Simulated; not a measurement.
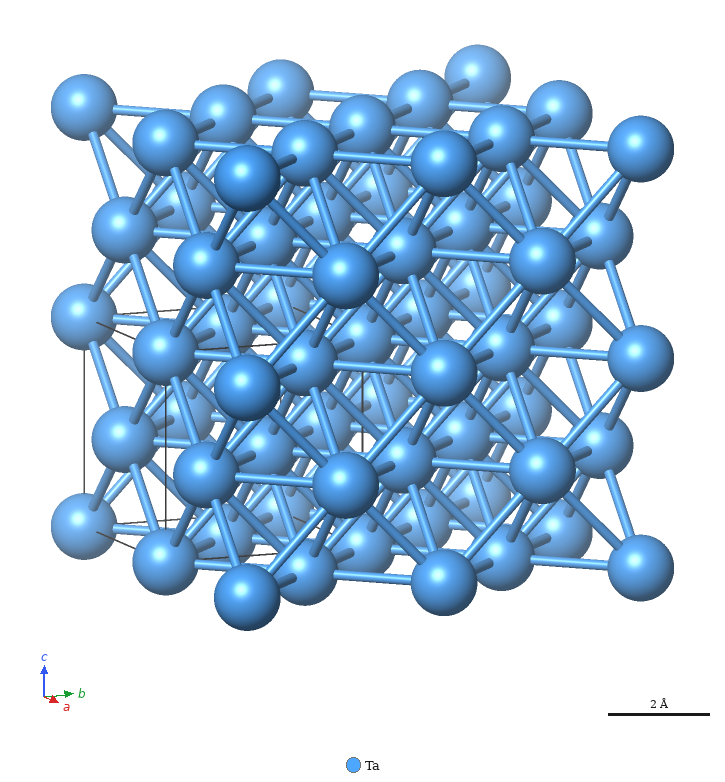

Fig. 1: The structure (ball-and-stick view of the cell 4 times as large as that of the calculation, set on its symmetry axes, repeated 2 × 2 × 2, seen slightly off an axis).

**Band-structure calculation of Ta**

The run: band-structure calculation of Ta (1 atom in the cell). Method and program: DFT PBE, spin-orbit coupling, plane waves, PAW.

The structure derives from an entry of the Crystallography Open Database.

The program's output:
```
Engine: dft, x86_64-unknown-linux-gnu
Pseudopotentials: kind: paw_fr
Pseudopotential: Ta, paw_fr, valence charge 13, recommended cutoff 420 eV (normal), Ta.paw#standard-fr
Functional definition: PBE
  parameter kappa = 0.804
  parameter beta = 0.06672455060314922
  exchange = pbe_x(kappa = kappa, mu = beta*pi^2/3)
  correlation = pbe_c(beta = beta)
non-collinear run that drives no moment, with spin-orbit: no starting moment large enough to seed its density (crystal.atoms[].spin), no starting occupations that ask for one, no magnetisation constraint and no magnetic field, so the semilocal B_xc is pinned to zero
Crystal: 1 atoms, lattice volume = 18.828 Å³
Basis set: ecut = 420 eV, 339 PW (Γ), exchange–correlation on 40×40×40 points (8 copies of the dense FFT grid, shifted against one another)
Bands: 22, of which v1, the nominal top of the filled ones, is band 13 counted from 1 (12 counted from 0)
Symmetry: 48 space group operations + 48 with time reversal
Magnetic group: BNS 225.117 (UNI 1619), of the structure as read, at distance tolerance 2.7e-5 Å
k-points: 195 of 5832
Projection manifold: j_resolved (fully-relativistic pseudo-atomic orbitals)
Non-local potential: Ta, projectors of the file, l = 0: 3, l = 1: 4, l = 2: 4, l = 3: 2
PAW form: soft (Blöchl's): semilocal exchange-correlation on the pseudo side does not see the compensation charge
PAW one-centre angular grid: Ta, 590 points (default); XC on 64 Gauss nodes
Initial density: superposition of atomic densities (chi_scale 0.1, normalization cell)
Initial wavefunctions: pseudopotential atomic-orbital guess
Functional: x = pbe(κ = 0.804, μ = 0.2195149727645171), c = pbe(β = 0.06672455060314922)
SCF iter   1: F=—  HF=-9954.703641 eV  |F-HF|=—  |Δ(HF+E_count)|=         —  Δρ=4.64e-2  dr2=3.75e-1  dr2_m=0.00e0 (ungated)  ethr=3.10e-3  |M|=0.00e0 ∫|m|=0.00e0 μB  |m|>n=0.0e0 m-floor=0.0e0 τ_xc=0.0e0  β_m=0.30  ⟨swp⟩=6.0  Hψ=10810  notcnv=0  defer=12
preconditioner: auto → none  [metal: Δε(μ)=0.021 eV  Ē_g=8.024 eV  σ=0.100 eV  W_gap=0.12  n_scr=0 (ndim 8)  ℏωp=19.1 eV  f_vac=0.000  D(μ)=1.22/eV (n_scr^D=14)]
SCF iter   2: F=—  HF=-9954.614534 eV  |F-HF|=—  |Δ(HF+E_count)|=   8.91e-2  Δρ=2.88e-2  dr2=1.21e-1  dr2_m=0.00e0 (ungated)  ethr=2.88e-3  |M|=0.00e0 ∫|m|=0.00e0 μB  |m|>n=0.0e0 m-floor=0.0e0 τ_xc=0.0e0  β_m=0.50  ⟨swp⟩=2.0  Hψ=3555  notcnv=0  defer=390
SCF iter   3: F=—  HF=-9954.589478 eV  |F-HF|=—  |Δ(HF+E_count)|=   2.51e-2  Δρ=5.36e-3  dr2=2.21e-3  dr2_m=0.00e0 (ungated)  ethr=9.28e-4  |M|=0.00e0 ∫|m|=0.00e0 μB  |m|>n=0.0e0 m-floor=0.0e0 τ_xc=0.0e0  β_m=0.66  ⟨swp⟩=3.4  Hψ=3761  notcnv=0  defer=466
SCF iter   4: F=—  HF=-9954.590127 eV  |F-HF|=—  |Δ(HF+E_count)|=   6.49e-4  Δρ=3.33e-4  dr2=1.10e-5  dr2_m=0.00e0 (ungated)  ethr=1.70e-5  |M|=0.00e0 ∫|m|=0.00e0 μB  |m|>n=0.0e0 m-floor=0.0e0 τ_xc=0.0e0  β_m=0.71  ⟨swp⟩=2.0  Hψ=2970  notcnv=0  defer=466
SCF iter   5: F=—  HF=-9954.590131 eV  |F-HF|=—  |Δ(HF+E_count)|=   3.88e-6  Δρ=5.85e-5  dr2=1.53e-7  dr2_m=0.00e0 (ungated)  ethr=8.44e-8  |M|=0.00e0 ∫|m|=0.00e0 μB  |m|>n=0.0e0 m-floor=0.0e0 τ_xc=0.0e0  β_m=0.84  ⟨swp⟩=2.7  Hψ=3217  notcnv=0  defer=466
SCF iter   6: F=-9954.590131 eV  HF=-9954.590131 eV  |F-HF|=7.28e-11  |Δ(HF+E_count)|=   9.18e-8  Δρ=2.62e-6  dr2=9.04e-10  dr2_m=0.00e0 (ungated)  ethr=7.69e-10  |M|=0.00e0 ∫|m|=0.00e0 μB  |m|>n=0.0e0 m-floor=0.0e0 τ_xc=0.0e0  ⟨swp⟩=12.4  Hψ=13568  notcnv=0
SCF 1 converged in 6 iterations: F = -9954.590131 eV  dr2 = 9.04e-10
  greatest PAW one-centre occupation: 0.999 electrons in one spin orbital (limit 2), on the Ta atom at site 0 (counted from 0), in its partial waves of l = 0
NSCF: frozen V_eff on 62 k-points
SCF converged after 6 iterations
Magnetization: |M| = 0.0000 μB,  M = (+0.0000, +0.0000, +0.0000) μB
Absolute magnetization: 0.0000 μB (∫|m|)
  site 0: m = (+0.0000, +0.0000, +0.0000) μB, |m| = 0.0000 μB  (R = 1.23 Å)
Free energy (F): -9954.590131 eV
Harris-Foulkes:  -9954.590131 eV  (|F-HF|=7.28e-11)
Internal energy: -9954.583159 eV  (E = F + TS)
E sigma→0 (E₀):  -9954.586645 eV
Entropy (-TS):   -0.006972 eV (-6.972 meV/atom)
Fermi energy:    18.040498 eV
--- Per-component energies (eV) ---
  E_band       = -118.236919
  E_kinetic    = 364.517170
  E_local      = -572.720245  (includes V_loc(G=0)·N_el)
  E_nonlocal   = 10.907653
  E_hartree    = 197.189899
  E_xc         = -217.654701
  E_vxc        = -203.173631  (∫ρ·V_xc dr)
  E_paw        = -8415.796019  (= ΣΔE_a)
  E_vpaw       = -112.148403  (= ΣTr[D̂ρ^β])
  E_aug_tail   = 0.000165  (compensation charges beyond the density's cutoff)
  E_ewald      = -1321.027083
  E_smearing   = -0.006972  (= −TS)
  E_closure    = 0.000000  (closes the sum)
  Σ components = -9954.590131   (vs F -9954.590131, Δ=0.00e0)
--- Forces (eV/Å), atoms counted from 1 ---
  atom   1  Ta    -0.00000000     0.00000000     0.00000000
  max |Σ_I F_I| component: 5.26e-30 eV/Å
--- Stress (GPa, compression-positive) ---
       -0.231969      -0.000000       0.000000
       -0.000000      -0.231969      -0.000000
        0.000000       0.000000      -0.231969
  P = ⅓ Tr σ = -0.2320 GPa (-2.320 kbar)
--- Band table (eV; the first three rows and the last of 195) ---
  k-point 0: bands = ["-49.3424", "-49.3424", "-21.9213", "-21.9213", "-12.9708", "-12.9708", "-12.9708", "-12.9708", "9.9945", "9.9945", "18.3932", "18.3932", "18.3932", "18.3932", "18.8057", "18.8057", "21.5944", "21.5944", "21.5944", "21.5944", "30.2215", "30.2215"]
  k-point 1: bands = ["-49.3397", "-49.3397", "-21.9293", "-21.9293", "-12.9997", "-12.9997", "-12.9758", "-12.9758", "10.1177", "10.1177", "18.3324", "18.3324", "18.4438", "18.4438", "18.8247", "18.8247", "21.5229", "21.5229", "21.5469", "21.5469", "30.4803", "30.4803"]
  k-point 2: bands = ["-49.3321", "-49.3321", "-21.9525", "-21.9525", "-13.0817", "-13.0817", "-12.9901", "-12.9901", "10.4751", "10.4751", "18.0998", "18.0998", "18.5713", "18.5713", "18.9544", "18.9544", "21.3506", "21.3506", "21.4477", "21.4477", "31.1684", "31.1684"]
  k-point 194: bands = ["-49.2250", "-49.2250", "-22.2662", "-22.2662", "-13.7839", "-13.7839", "-13.5421", "-13.5421", "15.2404", "15.2404", "16.4632", "16.4632", "17.3783", "17.3783", "20.2194", "20.2194", "24.5761", "24.5761", "27.5989", "27.5989", "27.9019", "27.9019"]
--- Löwdin populations: 1 site ---
  site symbol       q [e]
     0     Ta     12.8818
  spilling = 0.009091 (of n_electrons = 13.000000)
```

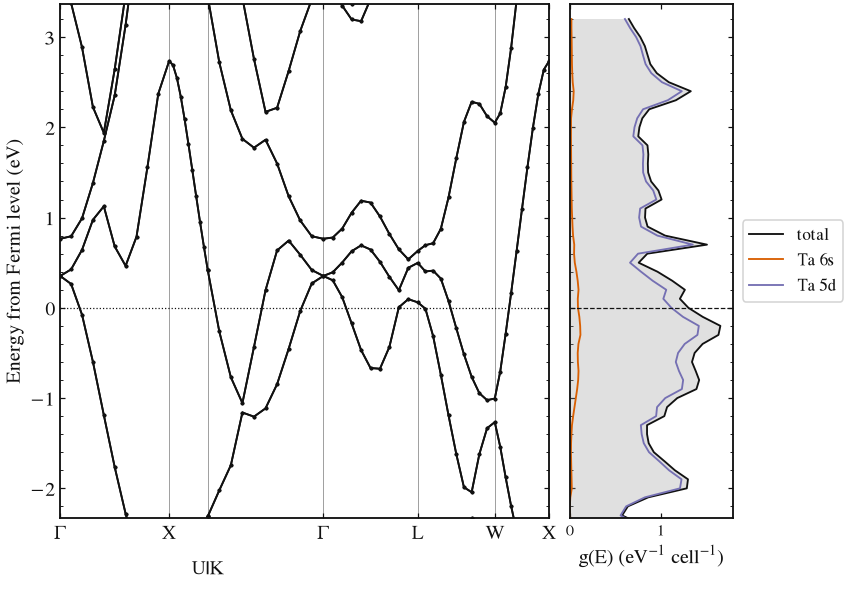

Fig. 2: Band structure along Γ–X–U|K–Γ–L–W–X and density of states (projected on Löwdin-orthogonalised atomic shells), with energies from the Fermi level. Bands cross the Fermi level: a metal at this level of theory.

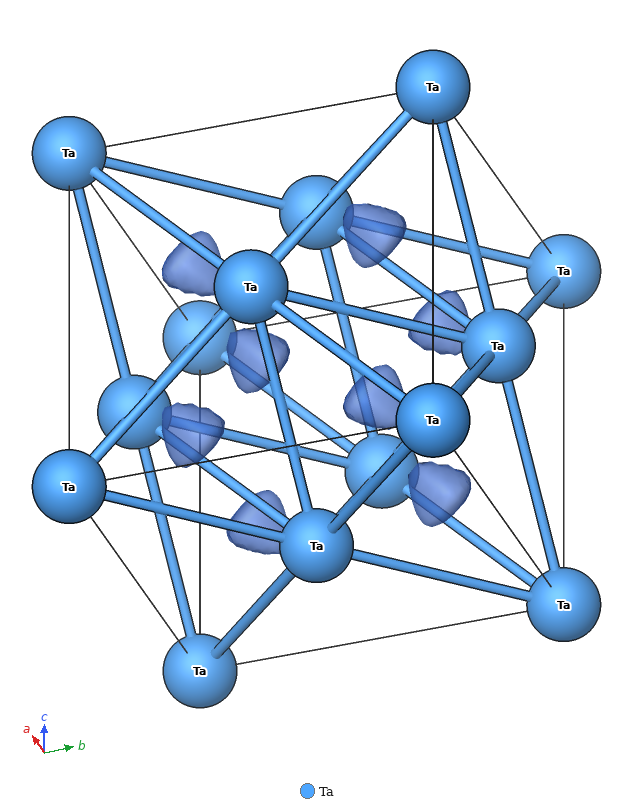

Fig. 3: Isosurface of the ELF at 0.6 (blue), seen at an oblique angle. Core shells and regions of very low density are left out. Sticks mark near contacts. The outline is the cell set on symmetry axes. Along the contacts the grid gives the following. Ta–Ta (2.99 Å): the ELF is about 0.30 at the midpoint (no localised pair between them). In a PAW calculation such maps are meaningful between the atoms, not at the nuclei.

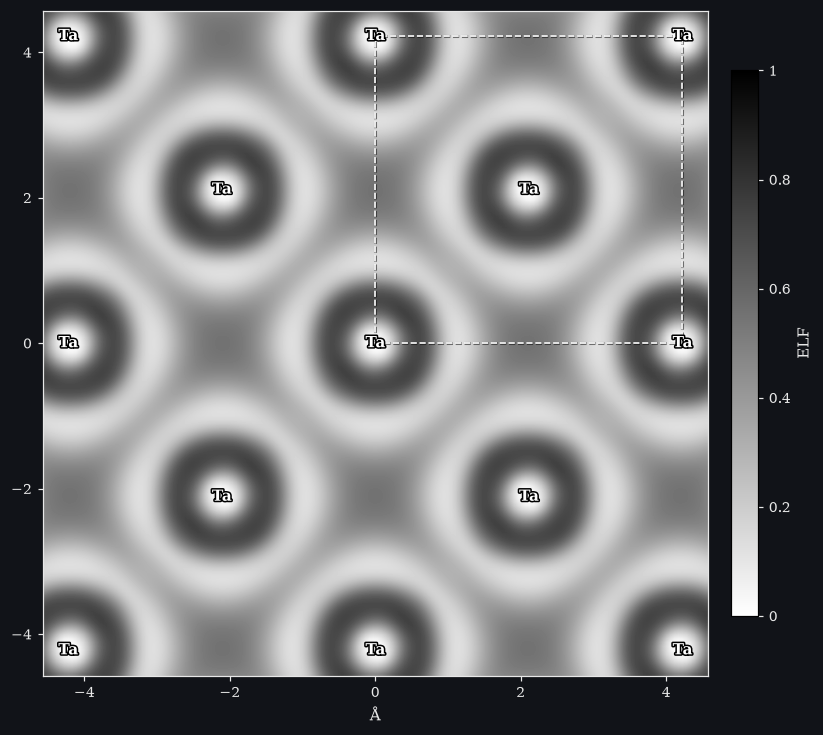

Fig. 4: Electron localisation function on the (001) plane of the conventional cell. Ta–Ta (2.99 Å): the ELF is about 0.30 at the midpoint; no localised pair between them. 5. The strong features right at Ta lie inside the PAW spheres (semicore, d or f shells) and say nothing about bonding.

The run was set up as follows.

The input:
```yaml
crystal:
  lattice:
    - [0.0, 2.1115096338, 2.1115096338]
    - [2.1115096338, 0.0, 2.1115096338]
    - [2.1115096338, 2.1115096338, 0.0]
  atoms:
    - { symbol: Ta, position: [0.0, 0.0, 0.0] }
basis:
  ecutwfc: 420
kpoints:
  mp_grid: { grid: [18, 18, 18] }
  band_path:
    path:
      - [[0.0, 0.0, 0.0], [0.5, 0.0, 0.5], [0.625, 0.25, 0.625]]
      - [[0.375, 0.375, 0.75], [0.0, 0.0, 0.0], [0.5, 0.5, 0.5], [0.5, 0.25, 0.75], [0.5, 0.0, 0.5]]
    npoints: 10
hamiltonian:
  xc: pbe
scf:
  occupations: { method: gaussian, width: 0.1 }
output:
  forces: true
  stress: true
  eigenvalues: true
  populations: true
  dos: { projected: true, de: 0.02 }
  bader: false
  write_density: true
  write_potential: true
  elf: true
  volumetric_format: npy
magnetization:
  noncollinear: true
  spin_orbit: true
```

Command:
```bash
dft run input.yaml --threads 1 --pin off --max-ram 2560MiB --backend cpu --events-out ev --progress --plain --runs-dir out
```

Summary:

| quantity | value |
| --- | --- |
| outcome | converged |
| space group (tolerance 0.01 Å) | Fm-3m (225) |
| electrons treated | 13 |
| free energy | −9954.5901 eV |
| Fermi energy | 18.040 eV |
| gap on the k-point mesh | none (metallic) |
| net moment of the cell | 0.00 μB |
| integrated absolute moment | 0.00 μB |
| pressure | −0.23 GPa |
| largest force (length of the vector) | under 0.001 eV/Å |
| hardware | 1 thread of Intel Xeon @ 2.50GHz (Skylake/Cascade Lake), 32 GiB of memory available, shared host |
| wall time | 18 s |
| peak memory | 0.47 GiB |
